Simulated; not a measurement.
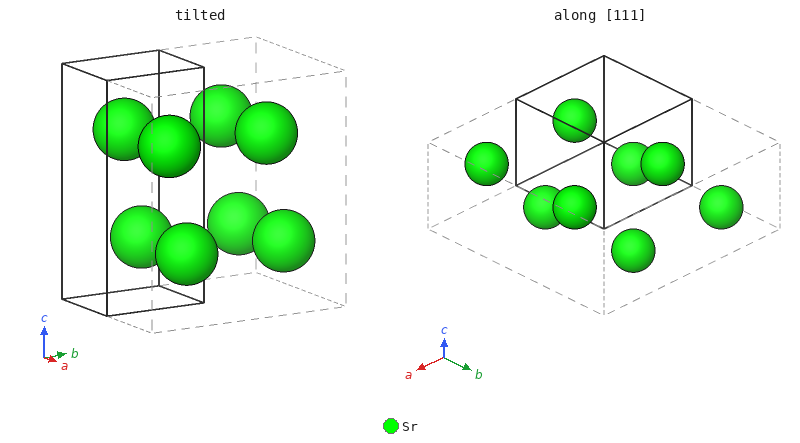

Spheres-only drawing of the structure, looking slightly off an axis and along [111]. Solid lines give the conventional unit cell, repeated here 2×2×1 times.

State composition, symmetry and coordination.

The element is strontium. Space group: P6_3/mmc (No. 194). Lattice: primitive hexagonal. The structure is of the kind named hexagonal close-packed (Mg type). The cell holds two atoms. Sr sits among twelve Sr in an anticuboctahedral arrangement.

The initial geometry was a structure as deposited in the Crystallography Open Database. The cell was then strained or its atoms displaced on purpose. It was run through an electronic-structure code as a DFT input.

Time and hardware: the run behind this (2 atoms in its input) took 4 s (wall time) on one thread (processor not recorded). The program was a development build.
